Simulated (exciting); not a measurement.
## Energy of TiAl along an even scaling of the cell

System: TiAl (Pm-3m, 2 atoms in the cell).
Method: Kohn-Sham DFT of a periodic cell, PBE, all-electron LAPW+lo, shipped species files, no spin polarisation (exciting sodium).

The 7 runs differ only in the geometry, by an even scaling of the cell at fixed fractional positions. The structure derives from a Materials Project entry.

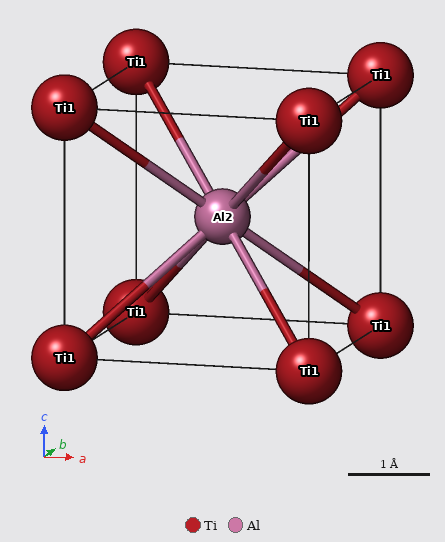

Figure 1. The structure of run 4 (ball-and-stick view of the cell of the calculation, seen slightly off an axis; atoms are numbered from 1 in the order of the input).

## Input of run 4
```
<input>
  <title>TiAl</title>
  <structure speciespath="./" tshift="false">
    <crystal scale="1">
      <basevect>6.007560292657 0.000000000000 0.000000000000</basevect>
      <basevect>0.000000000000 6.007560292657 0.000000000000</basevect>
      <basevect>0.000000000000 0.000000000000 6.007560292657</basevect>
    </crystal>
    <species speciesfile="Ti.xml" rmt="2">
      <atom coord="0.000000000000 0.000000000000 0.000000000000"/>
    </species>
    <species speciesfile="Al.xml" rmt="2">
      <atom coord="0.500000000000 0.500000000000 0.500000000000"/>
    </species>
  </structure>
  <groundstate do="fromscratch" ngridk="8 8 8" rgkmax="9" gmaxvr="14" lmaxapw="10" lmaxmat="10" lmaxvr="8" xctype="GGA_PBE" stype="Fermi Dirac" swidth="0.00183747" nempty="14" ValenceRelativity="iora*" epsengy="1e-05" epspot="1e-05" maxscl="60" tforce="true" outputlevel="normal"/>
</input>
```

Command:
```bash
OMP_NUM_THREADS=1 exciting_smp
```

Lattice vectors (Å) and fractional positions of run 4:
```
   3.179064    0.000000    0.000000
   0.000000    3.179064    0.000000
   0.000000    0.000000    3.179064
Ti  0.000000  0.000000  0.000000
Al  0.500000  0.500000  0.500000
```

Run 2 has the same physical settings and fractional positions; its lattice vectors (Å) are:
```
   3.136098    0.000000    0.000000
   0.000000    3.136098    0.000000
   0.000000    0.000000    3.136098
```

## Results, with one run withheld

```csv
run,volume per atom (Å³),"free energy per atom, from the lowest run given (meV)"
1,15.101,28.19
2,15.422,?
3,15.743,4.17
4,16.065,0.00
5,16.386,0.60
6,16.707,5.13
7,17.028,13.59
```

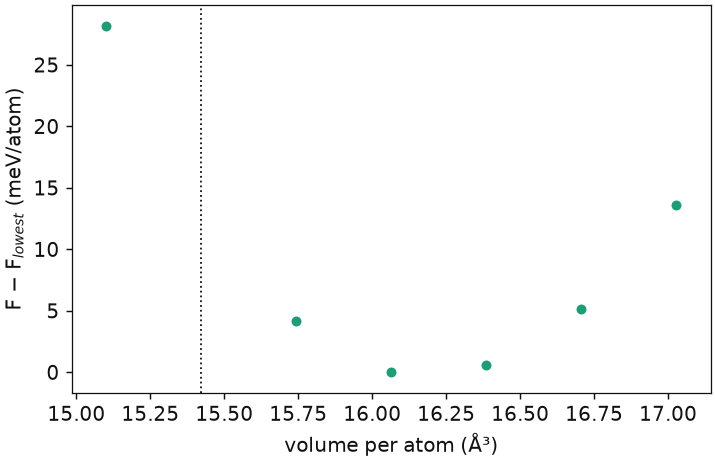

Figure 2. Free energy per atom of the runs given; the dotted line marks run 2.

Fit the runs given and predict run 2.

A cubic polynomial in V^(−2/3) (the Birch–Murnaghan form), fitted to the 6 runs given, misses them by at most 0.07 meV per atom. With x = V^(−2/3) − 0.15651 Å⁻², it reads F = −0.25792 + 250.75 x + 5.173e+05 x² + 1.4759e+05 x³ (meV per atom). At run 2 it gives 13.36 meV per atom, and the run itself gives 13.46. The fit has its minimum at 16.188 Å³ per atom, where V d²F/dV² gives 111 GPa: the bulk modulus at this level, since symmetry fixes the shape and the positions.

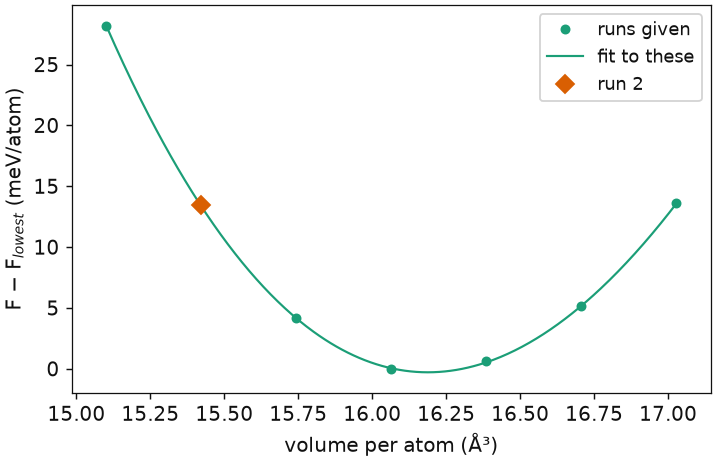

Figure 3. The fit and the withheld run.

## Some lines of the output (run 2)
```
[...]
 Fermi energy                               :         0.34595588
 DOS at Fermi energy (states/Ha/cell)       :        74.74205585
 Absolute change in total energy   (target) :  0.281552E-03  ( 0.100000E-04)
 Total energy                               :     -1096.65811264
 Fermi energy                               :         0.34595597
 DOS at Fermi energy (states/Ha/cell)       :        74.74217149
 Absolute change in total energy   (target) :  0.958647E-06  ( 0.100000E-04)
 Total energy                               :     -1096.65811427
 Fermi energy                               :         0.34595594
 DOS at Fermi energy (states/Ha/cell)       :        74.74214510
 Absolute change in total energy   (target) :  0.162524E-05  ( 0.100000E-04)
 Total energy                               :     -1096.65811132
 Fermi energy                               :         0.34595595
 DOS at Fermi energy (states/Ha/cell)       :        74.74215858
```

Wall time of the runs with 2 atoms in the input: PBE equation of state (6 runs), 80 s to 1.7 min each; PBE single point, 1.7 min. They ran on one thread of Arm Neoverse V1. This isn't a like-for-like benchmark. The hosts were shared with other jobs.
